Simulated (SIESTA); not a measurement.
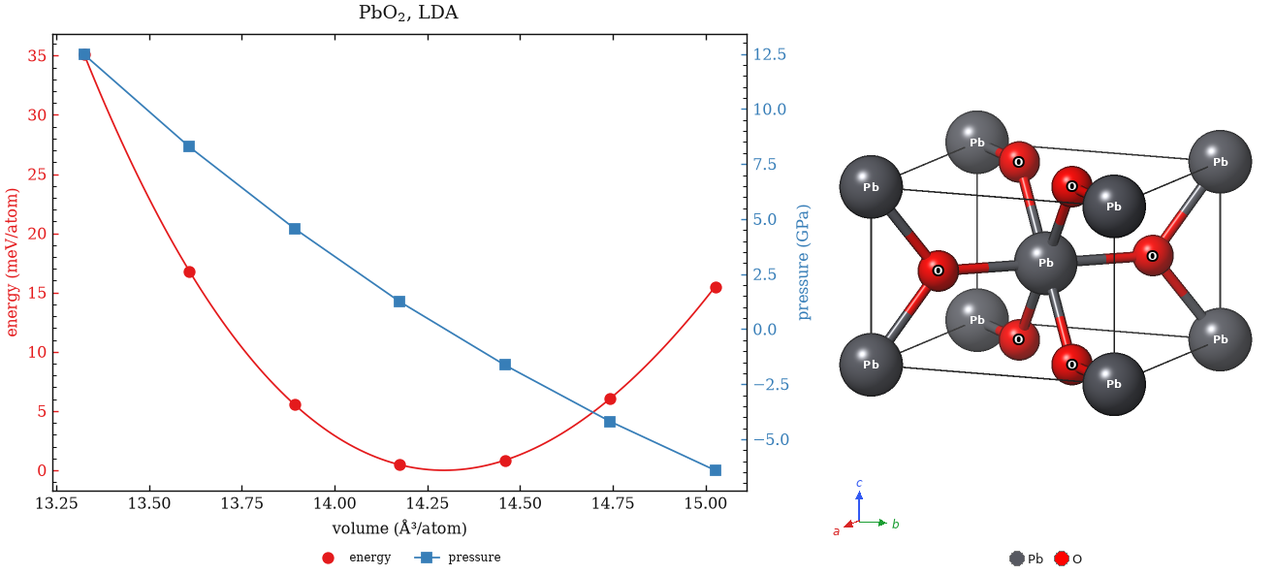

**Figure.** Energy and pressure against volume for PbO₂, space group P4_2/mnm (No. 136). The conventional cell is drawn beside the plot.

A third-order Birch–Murnaghan fit gives V0 = 14.29 Å³/atom, B0 = 147 GPa and B′ = 5.3. The energy is 35.07 meV/atom at volume 13.32 Å³/atom and 15.50 meV/atom at 15.03 Å³/atom; the lowest computed point is at volume 14.18 Å³/atom (0.46 meV/atom), and no other minimum shows. The pressure falls from 12.47 GPa at volume 13.32 Å³/atom to −6.41 GPa at 15.03 Å³/atom, and changes sign near 14.30 Å³/atom.

Computed with SIESTA 5.4.2: DFT in numerical atomic orbitals with pseudopotentials, no spin polarisation; energies at scaled volumes of the given cell, shape and fractions fixed, counted from the fit's minimum, third-order Birch-Murnaghan fit. Level: LDA.

k mesh 4×4×6; occupations Fermi–Dirac; smearing width 0.05 eV; potentials PseudoDojo 0.4 standard, converted to PSML, two zetas on semicore shells; program settings basis DZP, mesh cutoff 800 Ry.

The given structure:
```xyz
6
Lattice="4.9950 0.0000 0.0000 0.0000 4.9950 0.0000 0.0000 0.0000 3.4090" Properties=species:S:1:pos:R:3 pbc="T T T"
Pb    2.4975    2.4975    1.7045
Pb    0.0000    0.0000    0.0000
O     3.4594    3.4594    0.0000
O     4.0331    0.9619    1.7045
O     0.9619    4.0331    1.7045
O     1.5356    1.5356    0.0000
```

Keep in mind: mulliken charges of long orbitals; spin-orbit coupling left out, heavy elements; shape and atomic fractions are frozen while scaling, which makes layered, chain and framework solids too stiff.

Cost: a run of the LDA equation of state behind this (6 atoms in its input) took 12 min (wall time) on one thread of Arm Neoverse V2. The host was shared with other jobs.
